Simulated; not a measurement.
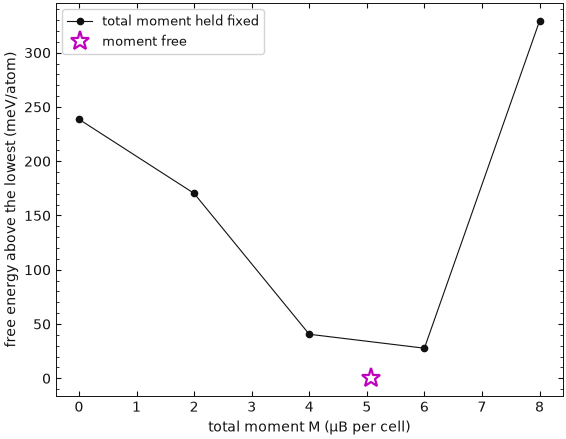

Fixed-spin-moment scan.
The run: CrSb (P6_3/mmc, 4 atoms in the cell), by DFT, PBE, PAW, plane waves, scalar-relativistic; cutoff 420 eV, 8×8×5 k-mesh, Gaussian smearing of 0.05 eV, collinear spins.

> Which total moment is preferred in this cell?

Among the held moments the energy is lowest at M = 6 μB. The best free run ends at M = 5.1 μB, at or below every held value. Antiparallel orders weren't tried, and these are the states found from these starts; lower ones may exist.

> How far does the point at M = 0 lie above the minimum?

About 240 meV/atom. That run is non-magnetic, so this is the energy of forming the moments, not the difference to an antiparallel order, which the scan doesn't reach.

Cost: 7 timed runs behind this (inputs of 4 atoms) took 1.6 to 4.9 s of wall time each (median 3 s), on 2 threads (processor not recorded). The program was a development build.
